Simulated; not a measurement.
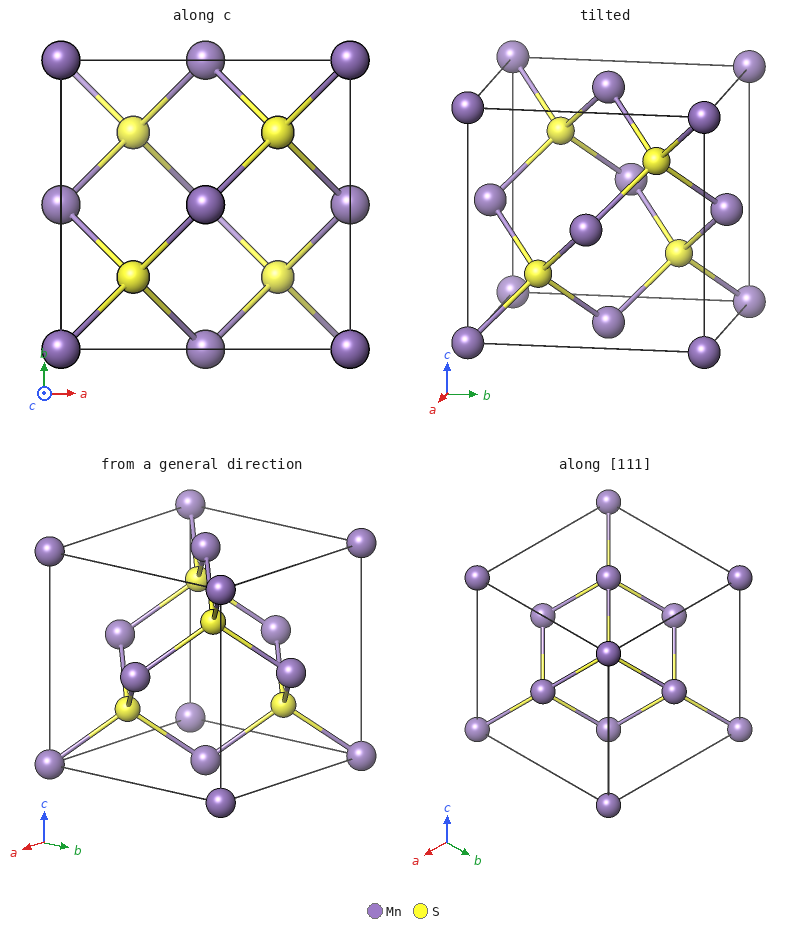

This ball-and-stick model is shown along the c axis, slightly off an axis, from a general direction and along [111]. The box is the conventional unit cell; atoms on or close to its faces, edges and corners are drawn wherever they repeat.

Question: Read off the composition.

Answer: MnS. The cell holds 4 Mn, 4 S, counting shared atoms by their share.

Question: What lattice type does the structure have?

Answer: Face-centred cubic.

Question: What is the Hermann-Mauguin symbol of the space group?

Answer: F-43m (No. 216), with Mn on 4a and S on 4d.

Question: What is S bonded to?

Answer: Each S has four Mn in a tetrahedral arrangement.

Question: How do the bonded atoms link up through the crystal?

Answer: The bonds build a three-dimensional framework.

The initial geometry was a structure as deposited in the Crystallography Open Database. Earlier steps of the study may have refined or changed the cell and positions. It was the input of a calculation with the program.

At this level of theory the cell isn't at rest (stretched, at -9 GPa), so its distances can differ from those at equilibrium, the more so the softer the solid.

The run behind this (6 atoms in its input) took 82 s on 4 threads of Intel Xeon Platinum 8488C (Sapphire Rapids), with a peak memory of 1.1 GiB. The command was `dft run input.yaml --threads 4 --pin off --max-ram 9216MiB --backend cpu --events-out ev --progress --plain --runs-dir out`. The host was shared, so the time is rough. The program was a development build.
